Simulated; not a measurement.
# Geometry relaxation, with input and output: Al6P6H2O (part 1 of 6)

Al6P6H2O (slab, 30 atoms in the cell), computed with DFT PBE+D3(BJ), scalar-relativistic, plane waves, PAW, no spin polarisation.

The structure derives from an entry of the Crystallography Open Database. The input holds or restrains some coordinates. Forces given for the steps count only the free coordinates. It belongs to a series of runs on one base structure; here: 2 H2O a cell, donor, over a top Al site.

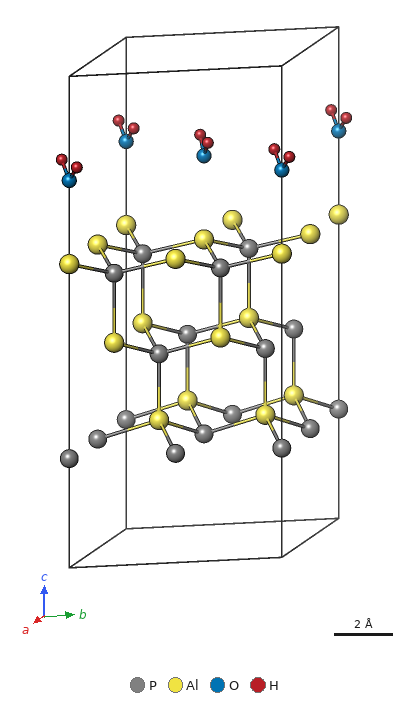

Figure 1. The input geometry (ball-and-stick view of the cell of the calculation, with the vacuum cut short, seen slightly off an axis). An atom can appear more than once, as a periodic image.

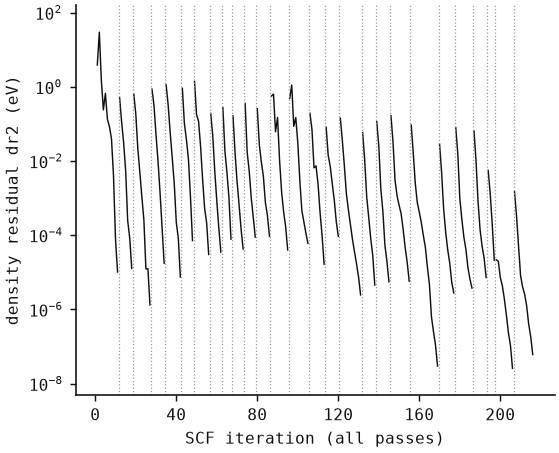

Figure 2. Convergence of the self-consistent field: density residual dr2 against the SCF iteration. The dotted lines part the SCF passes of the relaxation: geometry steps, rejected trials and re-solves on a re-selected basis. The 27 passes take 4 to 14 iterations each, 216 in all.

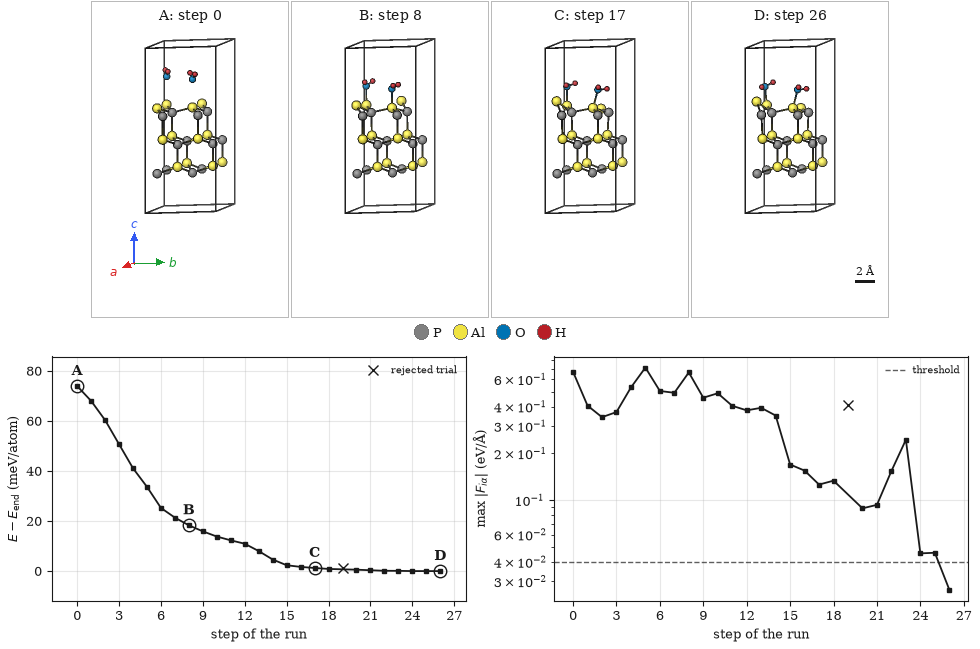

Figure 3. Frames of the restrained relaxation (ball-and-stick view of the cell of the calculation, with the vacuum cut short (origin shifted), seen slightly off an axis) above the curves, on which the letters mark them (the first geometry is step 0 here and step 1 in the log).

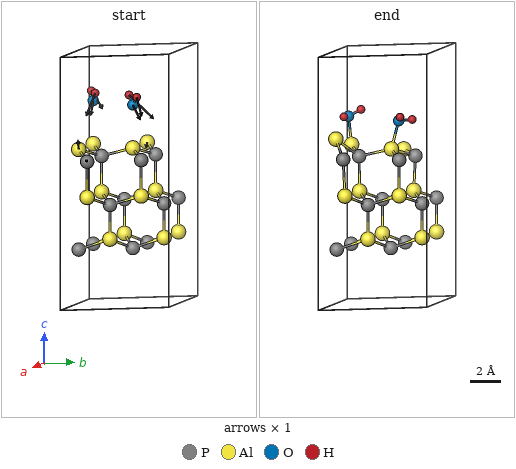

Figure 4. Before (left) and after (right) the restrained relaxation, at one scale (ball-and-stick view of the cell of the calculation, with the vacuum cut short (origin shifted), seen slightly off an axis). The black arrows give the displacements, at true length. The energy falls by 73.9 meV per atom in 26 geometry steps. Largest force component: 0.67 eV/Å at the start, 0.027 eV/Å at the end. The line search rejected the trial step at point 19 (counted from 0) and went back. The atom that moves furthest is H26 (2.42 Å). Largest moves by element: H 2.42 Å, O 1.25 Å, Al 0.72 Å, P 0.23 Å. The cell doesn't change. Among the contacts that change: Al24–O25 2.980 → 2.012 Å, Al21–O28 2.980 → 2.029 Å, P19–Al23 2.310 → 2.496 Å, P17–Al23 2.310 → 2.469 Å. New bonds form: Al21–O28 (2.98 → 2.03 Å), Al24–O25 (2.98 → 2.01 Å). Among the angles that change: Al16–P18–Al23 105.5° → 127.4°, P18–Al23–P19 113.1° → 93.0°, Al15–P17–Al23 105.5° → 124.7°. (Atoms are counted from 1 in the order of the input.)

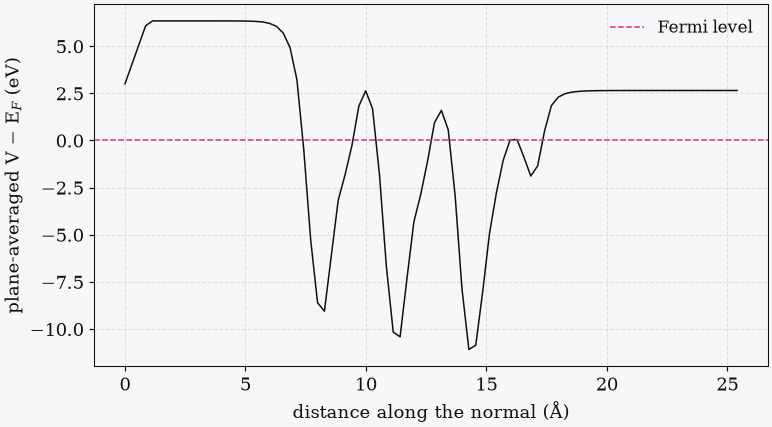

Figure 5. Plane average of the electrostatic potential energy of an electron across the cell, from the Fermi level. The vacuum level lies 2.65 eV above the Fermi level on the upper side and 6.34 eV on the lower.

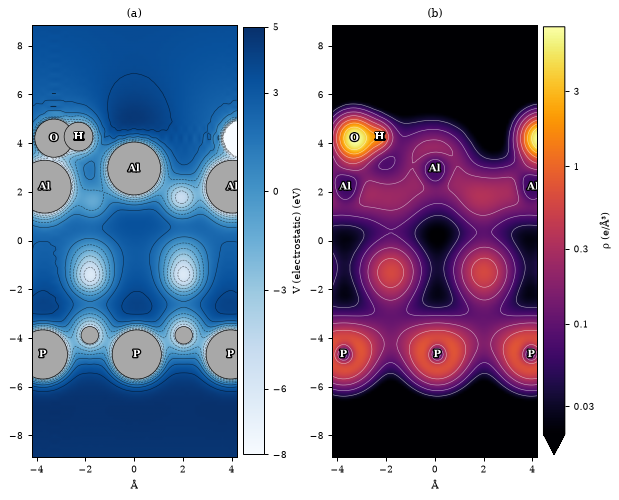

Figure 6. (a) electrostatic potential energy of an electron; (b) valence pseudo-density on the (010) plane of the calculation cell, a cut from vacuum to vacuum. Grey discs, where drawn, cover atomic cores. The section cuts through P, Al, O and H sites. Al–O (2.03 Å): ρ at the midpoint is about 0.44 e/Å³. The density dies away to nearly zero in the vacuum. The fields are those of the smooth PAW valence density.

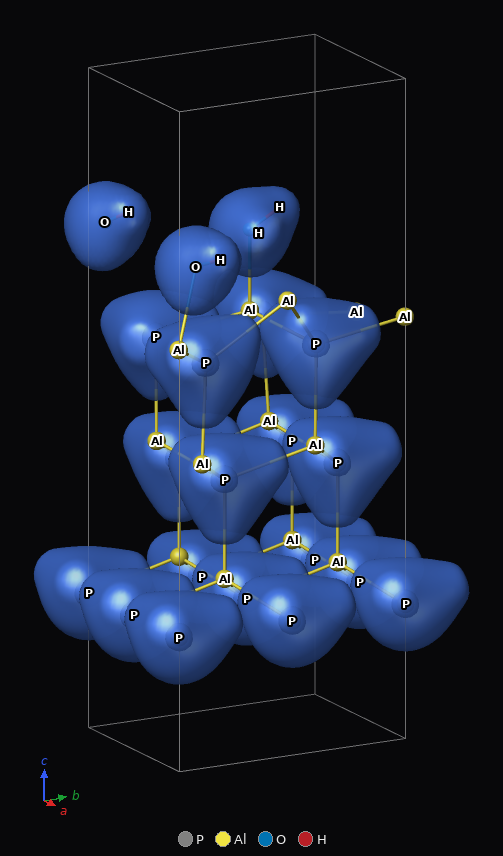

Figure 7. Isosurface of the valence electron density at 0.3 e/Å³ (blue), seen slightly off an axis. Sticks mark near contacts. At this value the density breaks into separate islands; it holds about 55 % of the electrons treated as valence. On the grid the lowest density along these lines, outside the cores, is 2.1 e/Å³ (O–H, 0.98 Å), 0.37 e/Å³ (Al–O, 2.01 Å), 0.46 e/Å³ (Al–P, 2.29 Å) and 0.41 e/Å³ (Al–P, 2.33 Å).

The input that produced these results follows, with the program's output.

The input:
```yaml
crystal:
  lattice:
    - [7.7102570176, 0.0, 0.0]
    - [-3.8551285088, 6.6772784469, 0.0]
    - [0.0, 0.0, 25.6885233045]
  atoms:
    - { symbol: P, position: [0.5, 0.0, 0.311423117] }
    - { symbol: P, position: [0.5, 0.5, 0.311423117] }
    - { symbol: P, position: [0.0, 0.0, 0.311423117] }
    - { symbol: P, position: [0.0, 0.5, 0.311423117] }
    - { symbol: Al, position: [0.1666666667, 0.8333333333, 0.3420564393] }
    - { symbol: Al, position: [0.1666666667, 0.3333333333, 0.3420564393] }
    - { symbol: Al, position: [0.6666666667, 0.8333333333, 0.3420564393] }
    - { symbol: Al, position: [0.6666666667, 0.3333333333, 0.3420564393] }
    - { symbol: P, position: [0.6666666667, 0.8333333333, 0.433956406] }
    - { symbol: P, position: [0.6666666667, 0.3333333333, 0.433956406] }
    - { symbol: P, position: [0.1666666667, 0.8333333333, 0.433956406] }
    - { symbol: P, position: [0.1666666667, 0.3333333333, 0.433956406] }
    - { symbol: Al, position: [0.3333333333, 0.6666666667, 0.4607859953] }
    - { symbol: Al, position: [0.3333333333, 0.1666666667, 0.4607859953] }
    - { symbol: Al, position: [0.8333333333, 0.6666666667, 0.4607859953] }
    - { symbol: Al, position: [0.8333333333, 0.1666666667, 0.4607859953] }
    - { symbol: P, position: [0.8333333333, 0.6666666667, 0.5572320563] }
    - { symbol: P, position: [0.8333333333, 0.1666666667, 0.5572320563] }
    - { symbol: P, position: [0.3333333333, 0.6666666667, 0.5572320563] }
    - { symbol: P, position: [0.3333333333, 0.1666666667, 0.5572320563] }
    - { symbol: Al, position: [0.5, 0.5, 0.5812866791] }
    - { symbol: Al, position: [0.5, 0.0, 0.5812866791] }
    - { symbol: Al, position: [0.0, 0.5, 0.5812866791] }
    - { symbol: Al, position: [0.0, 0.0, 0.5812866791] }
    - { symbol: O, position: [0.0, 0.0, 0.6972917903] }
    - { symbol: H, position: [-0.1168879015, -0.0666580695, 0.7208898769] }
    - { symbol: H, position: [0.1168879015, 0.0666580695, 0.7208898769] }
    - { symbol: O, position: [0.5, 0.5, 0.6972917903] }
    - { symbol: H, position: [0.6167908488, 0.5492040635, 0.7208898769] }
    - { symbol: H, position: [0.3832091512, 0.4507959365, 0.7208898769] }
basis:
  ecutwfc: 420
kpoints:
  mp_grid: { grid: [3, 3, 1] }
hamiltonian:
  xc: pbe
  dispersion: d3bj
scf:
  occupations: { method: gaussian, width: 0.05 }
output:
  forces: true
  eigenvalues: true
  write_density: true
  write_potential: true
  elf: true
  volumetric_format: npy
relax:
  adjacent_minimum: "off"
  f_tol: 0.04
  max_steps: 100
  constraints: [{ sites: [0, 1, 2, 3, 4, 5, 6, 7, 8, 9, 10, 11] }]
efield:
  axis: 3
  dipole_correction: true
  ramp_width: 0.04
```

Launch command:
```bash
dft run input.yaml --threads 2 --pin off --max-ram 5120MiB --backend cpu --events-out ev --progress --plain --runs-dir out
```

What the program printed:
```
Engine: dft, aarch64-unknown-linux-gnu
Pseudopotentials: kind: paw
Pseudopotential: P, paw, valence charge 5, recommended cutoff 420 eV (normal), P.paw
Pseudopotential: Al, paw, valence charge 3, recommended cutoff 420 eV (normal), Al.paw
Pseudopotential: O, paw, valence charge 6, recommended cutoff 420 eV (normal), O.paw
Pseudopotential: H, paw, valence charge 1, recommended cutoff 420 eV (normal), H.paw
Functional definition: PBE
  parameter kappa = 0.804
  parameter beta = 0.06672455060314922
  exchange = pbe_x(kappa = kappa, mu = beta*pi^2/3)
  correlation = pbe_c(beta = beta)
Crystal: 30 atoms, lattice volume = 1322.536 Å³
Basis set: ecut = 420 eV, 25807 PW (Γ), exchange–correlation on 108×108×360 points (8 copies of the dense FFT grid, shifted against one another)
Bands: 86, of which v1, the nominal top of the filled ones, is band 56 counted from 1 (55 counted from 0)
Symmetry: 1 space group operations
Space group: P1 (ITA 1), of the structure as read, at distance tolerance 1.1e-4 Å
k-points: 5 of 9 (time reversal used)
Non-local potential: P, projectors of the file, l = 0: 2, l = 1: 2, l = 2: 2
Non-local potential: Al, projectors of the file, l = 0: 2, l = 1: 2, l = 2: 1
Non-local potential: O, projectors of the file, l = 0: 2, l = 1: 2, l = 2: 1
Non-local potential: H, projectors of the file, l = 0: 2, l = 1: 1
PAW form: soft (Blöchl's): semilocal exchange-correlation on the pseudo side does not see the compensation charge
PAW one-centre angular grid: P, 110 points (default); XC on 64 Gauss nodes
PAW one-centre angular grid: Al, 110 points (default); XC on 64 Gauss nodes
PAW one-centre angular grid: O, 110 points (default); XC on 64 Gauss nodes
PAW one-centre angular grid: H, 110 points (default); XC on 64 Gauss nodes
Initial density: superposition of atomic densities (neutral atoms: chi_scale 0, normalization atom), corrected by the library's trained network
Initial wavefunctions: pseudopotential atomic-orbital guess
Functional: x = pbe(κ = 0.804, μ = 0.2195149727645171), c = pbe(β = 0.06672455060314922)
SCF iter   1: F=—  HF=-16727.572616 eV  |F-HF|=—  |Δ(HF+E_count)|=         —  Δρ=3.01e-3  dr2=3.86e0  ethr=1.77e-3  p=0.998 e·Å  D=1.37e-1 V/Å  ΔV_dip=-3.51 eV  dr2_dipole=2.59e0  V_vac-E_F(+/−)=2.69/6.20 eV  ⟨swp⟩=9.0  Hψ=2631  notcnv=0  defer=66
efield: sawtooth ramp at fractional position 0.9962 (placed from the atoms, in the widest stretch of the axis that holds none; the zero of the levels goes with the place), width 0.0400; the density the first Hamiltonian is built on has a dipole p = 0.998 e·Å; the dipole correction subtracts the counter field D = 1.37e-1 V/Å, which shifts the + side's vacuum level by -3.51 eV against the − side's; the planar-averaged density in the ramp window peaks in size at 3.1e-5 e/Å³
preconditioner: auto → LDOS  [insulator: Δε(μ)=0.064 eV  Ē_g=8.094 eV  σ=0.050 eV  W_gap=0.52  n_scr=134 (ndim 8)  ℏωp=10.6 eV  f_vac=0.510  D(μ)=7.46/eV (n_scr^D=26)  ε∞_Penn≈2.7  β→1.0]
SCF iter   2: F=—  HF=-16727.731635 eV  |F-HF|=—  |Δ(HF+E_count)|=   1.59e-1  Δρ=9.23e-3  dr2=2.96e1  ethr=1.77e-3  p=1.471 e·Å  D=2.01e-1 V/Å  ΔV_dip=-5.17 eV  dr2_dipole=2.27e1  V_vac-E_F(+/−)=1.35/6.52 eV  ⟨swp⟩=2.8  Hψ=537  notcnv=0  defer=107  recentre
SCF iter   3: F=—  HF=-16727.476929 eV  |F-HF|=—  |Δ(HF+E_count)|=   2.55e-1  Δρ=1.90e-3  dr2=1.49e0  ethr=1.77e-3  p=1.076 e·Å  D=1.47e-1 V/Å  ΔV_dip=-3.78 eV  dr2_dipole=1.10e0  V_vac-E_F(+/−)=2.43/6.21 eV  ⟨swp⟩=2.2  Hψ=523  notcnv=0  defer=71
SCF iter   4: F=—  HF=-16727.402006 eV  |F-HF|=—  |Δ(HF+E_count)|=   7.49e-2  Δρ=9.29e-4  dr2=2.39e-1  ethr=1.33e-3  p=1.195 e·Å  D=1.64e-1 V/Å  ΔV_dip=-4.20 eV  dr2_dipole=1.79e-1  V_vac-E_F(+/−)=2.05/6.25 eV  ⟨swp⟩=1.2  Hψ=497  notcnv=0  defer=81
SCF iter   5: F=—  HF=-16727.414522 eV  |F-HF|=—  |Δ(HF+E_count)|=   1.25e-2  Δρ=1.43e-3  dr2=6.61e-1  ethr=2.13e-4  p=1.361 e·Å  D=1.86e-1 V/Å  ΔV_dip=-4.79 eV  dr2_dipole=5.93e-1  V_vac-E_F(+/−)=1.58/6.36 eV  ⟨swp⟩=3.2  Hψ=377  notcnv=0  defer=107  recentre
SCF iter   6: F=—  HF=-16727.392488 eV  |F-HF|=—  |Δ(HF+E_count)|=   2.20e-2  Δρ=7.27e-4  dr2=1.32e-1  ethr=2.13e-4  p=1.313 e·Å  D=1.80e-1 V/Å  ΔV_dip=-4.62 eV  dr2_dipole=1.18e-1  V_vac-E_F(+/−)=1.70/6.32 eV  ⟨swp⟩=2.6  Hψ=521  notcnv=0  defer=105
SCF iter   7: F=—  HF=-16727.389411 eV  |F-HF|=—  |Δ(HF+E_count)|=   3.08e-3  Δρ=5.92e-4  dr2=8.40e-2  ethr=1.18e-4  p=1.300 e·Å  D=1.78e-1 V/Å  ΔV_dip=-4.57 eV  dr2_dipole=7.47e-2  V_vac-E_F(+/−)=1.74/6.31 eV  ⟨swp⟩=2.0  Hψ=344  notcnv=0  defer=105
SCF iter   8: F=—  HF=-16727.386828 eV  |F-HF|=—  |Δ(HF+E_count)|=   2.58e-3  Δρ=3.61e-4  dr2=4.00e-2  ethr=7.50e-5  p=1.288 e·Å  D=1.76e-1 V/Å  ΔV_dip=-4.53 eV  dr2_dipole=3.59e-2  V_vac-E_F(+/−)=1.77/6.30 eV  ⟨swp⟩=1.6  Hψ=386  notcnv=0  defer=105
SCF iter   9: F=—  HF=-16727.384616 eV  |F-HF|=—  |Δ(HF+E_count)|=   2.21e-3  Δρ=1.32e-4  dr2=3.95e-3  ethr=3.57e-5  p=1.267 e·Å  D=1.73e-1 V/Å  ΔV_dip=-4.45 eV  dr2_dipole=3.52e-3  V_vac-E_F(+/−)=1.83/6.28 eV  ⟨swp⟩=1.0  Hψ=325  notcnv=0  defer=105
SCF iter  10: F=—  HF=-16727.383933 eV  |F-HF|=—  |Δ(HF+E_count)|=   6.83e-4  Δρ=3.27e-5  dr2=7.55e-5  ethr=3.52e-6  p=1.258 e·Å  D=1.72e-1 V/Å  ΔV_dip=-4.42 eV  dr2_dipole=5.56e-5  V_vac-E_F(+/−)=1.85/6.27 eV  ⟨swp⟩=2.0  Hψ=447  notcnv=0  defer=105
SCF iter  11: F=-16727.383928 eV  HF=-16727.383938 eV  |F-HF|=1.01e-5  |Δ(HF+E_count)|=   5.11e-6  Δρ=1.07e-5  dr2=1.02e-5  ethr=3.57e-8  p=1.257 e·Å  D=1.72e-1 V/Å  ΔV_dip=-4.42 eV  dr2_dipole=2.49e-6  V_vac-E_F(+/−)=1.85/6.27 eV  ⟨swp⟩=37.2  Hψ=6425  notcnv=0
SCF 1 converged in 11 iterations: F = -16727.383928 eV  dr2 = 1.02e-5
  greatest PAW one-centre occupation: 0.869 electrons in one spin orbital (limit 2), on the O atom at site 27 (counted from 0), in its partial waves of l = 0
relax step   1: F+E_penalty+E_count = -16727.38392818 eV  Δ(F+E_penalty+E_count) = +0.000e0 eV  max|allowed force component| = 6.713e-1 eV/Å  Δτ_max = 0.0000 Å  (11 SCF iters, dr2 threshold 4.00e-5 eV, accepted)
Initial density: handed on by an earlier stage of this run
Initial wavefunctions: those handed on with the density
iter 1 solved again at ethr=4.54e-4 eV; its pass at ethr=3.10e-3 eV (dr2=5.08e-1 eV) is discarded
SCF iter   1: F=—  HF=-16727.593274 eV  |F-HF|=—  |Δ(HF+E_count)|=         —  Δρ=8.96e-3  dr2=5.10e-1  ethr=4.54e-4  p=1.257 e·Å  D=1.72e-1 V/Å  ΔV_dip=-4.42 eV  dr2_dipole=2.93e-2  V_vac-E_F(+/−)=1.83/6.24 eV  ⟨swp⟩=1.4  Hψ=1831  notcnv=0  defer=105
efield: sawtooth ramp at fractional position 0.9962 (handed on by an earlier solve), width 0.0400; the density the first Hamiltonian is built on has a dipole p = 1.257 e·Å; the dipole correction subtracts the counter field D = 1.72e-1 V/Å, which shifts the + side's vacuum level by -4.42 eV against the − side's; the planar-averaged density in the ramp window peaks in size at 2.6e-6 e/Å³
preconditioner: auto → LDOS  [insulator: Δε(μ)=0.062 eV  Ē_g=8.004 eV  σ=0.050 eV  W_gap=0.60  n_scr=134 (ndim 8)  ℏωp=10.6 eV  f_vac=0.515  D(μ)=5.61/eV (n_scr^D=6)  ε∞_Penn≈2.8  β→1.0]
SCF iter   2: F=—  HF=-16727.593013 eV  |F-HF|=—  |Δ(HF+E_count)|=   2.60e-4  Δρ=2.43e-3  dr2=1.15e-1  ethr=4.54e-4  p=1.314 e·Å  D=1.80e-1 V/Å  ΔV_dip=-4.62 eV  dr2_dipole=6.86e-3  V_vac-E_F(+/−)=1.67/6.29 eV  ⟨swp⟩=3.2  Hψ=900  notcnv=0  defer=105
SCF iter   3: F=—  HF=-16727.564964 eV  |F-HF|=—  |Δ(HF+E_count)|=   2.80e-2  Δρ=1.09e-3  dr2=3.13e-2  ethr=1.03e-4  p=1.286 e·Å  D=1.76e-1 V/Å  ΔV_dip=-4.52 eV  dr2_dipole=1.70e-2  V_vac-E_F(+/−)=1.77/6.29 eV  ⟨swp⟩=2.4  Hψ=779  notcnv=0  defer=111
SCF iter   4: F=—  HF=-16727.562793 eV  |F-HF|=—  |Δ(HF+E_count)|=   2.17e-3  Δρ=2.14e-4  dr2=5.50e-3  ethr=2.80e-5  p=1.278 e·Å  D=1.75e-1 V/Å  ΔV_dip=-4.49 eV  dr2_dipole=4.06e-3  V_vac-E_F(+/−)=1.79/6.28 eV  ⟨swp⟩=2.0  Hψ=669  notcnv=0  defer=111
SCF iter   5: F=—  HF=-16727.562212 eV  |F-HF|=—  |Δ(HF+E_count)|=   5.82e-4  Δρ=1.08e-4  dr2=2.47e-4  ethr=4.91e-6  p=1.260 e·Å  D=1.72e-1 V/Å  ΔV_dip=-4.43 eV  dr2_dipole=3.00e-9  V_vac-E_F(+/−)=1.85/6.27 eV  ⟨swp⟩=2.0  Hψ=628  notcnv=0  defer=111
SCF iter   6: F=—  HF=-16727.562185 eV  |F-HF|=—  |Δ(HF+E_count)|=   2.68e-5  Δρ=4.42e-5  dr2=8.47e-5  ethr=2.20e-7  p=1.257 e·Å  D=1.72e-1 V/Å  ΔV_dip=-4.42 eV  dr2_dipole=3.97e-5  V_vac-E_F(+/−)=1.86/6.28 eV  ⟨swp⟩=2.2  Hψ=587  notcnv=0  defer=111
SCF iter   7: F=-16727.562169 eV  HF=-16727.562177 eV  |F-HF|=7.50e-6  |Δ(HF+E_count)|=   8.33e-6  Δρ=1.35e-5  dr2=1.27e-5  ethr=2.51e-8  p=1.255 e·Å  D=1.72e-1 V/Å  ΔV_dip=-4.41 eV  dr2_dipole=7.09e-7  V_vac-E_F(+/−)=1.86/6.27 eV  ⟨swp⟩=27.2  Hψ=4989  notcnv=0
SCF 2 converged in 7 iterations: F = -16727.562169 eV  dr2 = 1.27e-5
  greatest PAW one-centre occupation: 0.868 electrons in one spin orbital (limit 2), on the O atom at site 27 (counted from 0), in its partial waves of l = 0
relax step   2: F+E_penalty+E_count = -16727.56216914 eV  Δ(F+E_penalty+E_count) = -1.782e-1 eV  max|allowed force component| = 4.066e-1 eV/Å  Δτ_max = 0.1939 Å  (7 SCF iters, dr2 threshold 2.82e-5 eV, accepted)
[... from here on the SCF iterations and repeated set-up lines of each step are left out, up to the last step ...]
SCF 3 converged in 9 iterations: F = -16727.792255 eV  dr2 = 1.32e-6
```

Time and hardware: the PBE+D3(BJ) relaxation behind this (30 atoms in its input) took 25 min of wall time on 2 threads of Arm Neoverse V1, with a peak memory of 1.8 GiB. The host was shared, and the program was a development build.
